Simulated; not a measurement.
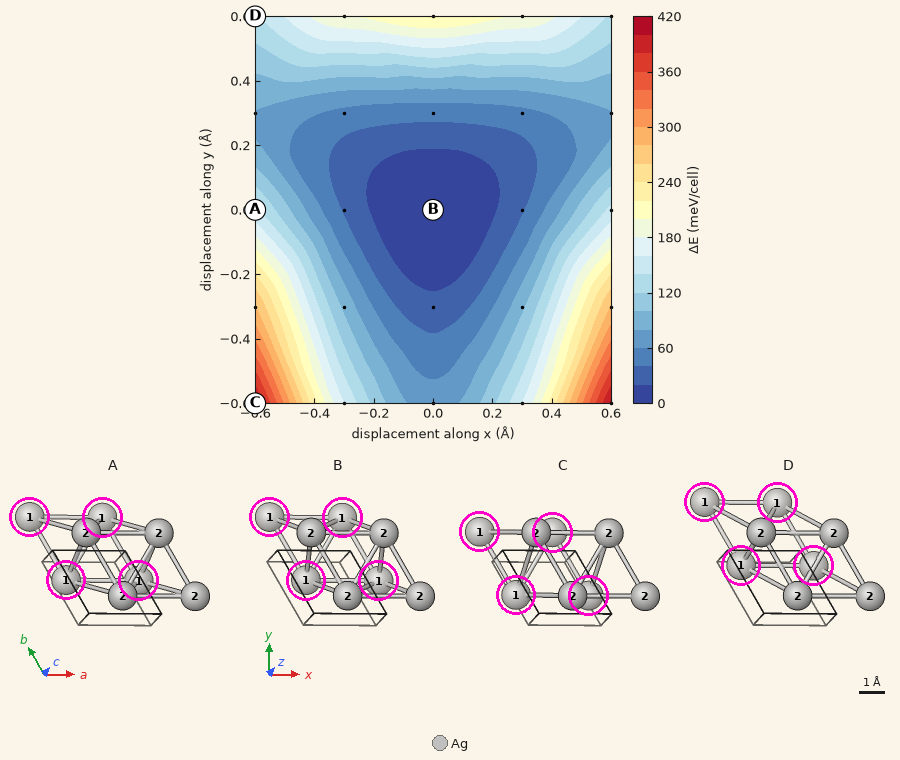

A scan of a crystal of Ag (P6_3/mmc): Ag1 (one in each cell of 2 atoms) is moved over the plane of the Cartesian directions x and y, all else fixed. The map is interpolated between the computed points (dots). The lettered frames are marked on it. A ball-and-stick model of the cell of the calculation, repeated 2 × 2 × 1 with one cell outlined, seen nearly along the normal of the scanned plane. The ringed atoms are those of the scanned coordinates.

Method: DFT PBE, scalar-relativistic, plane waves, PAW. Settings: plane-wave cutoff 420 eV; k-point mesh 18 × 18 × 10; occupations gaussian; smearing width 0.15 eV; no spin polarisation. Energies (free energies at the smearing named) are counted from the cell as listed in its source, which wasn't relaxed.

Describe the energy landscape.

In pairs of (displacement along x (Å); displacement along y (Å)): the lowest computed point lies at (0.00, 0.00) (0 meV/cell), the highest at (−0.60, −0.60), (0.60, −0.60) (402 meV/cell). The frames lie at A (−0.60, 0.00): 145 meV/cell, B (0.00, 0.00): 0 meV/cell, C (−0.60, −0.60): 402 meV/cell, D (−0.60, 0.60): 136 meV/cell.

Cost: 15 of the runs behind this (PBE single point; inputs of 2 atoms) took 10 to 46 s of wall time each (median 36 s), on one thread of Intel Xeon Platinum 8259CL (Skylake/Cascade Lake). Launch command: `dft run input.yaml --threads 1 --pin off --max-ram 2560MiB --backend cpu --events-out ev --progress --plain --runs-dir out`. The hosts were shared, and the program was a development build.
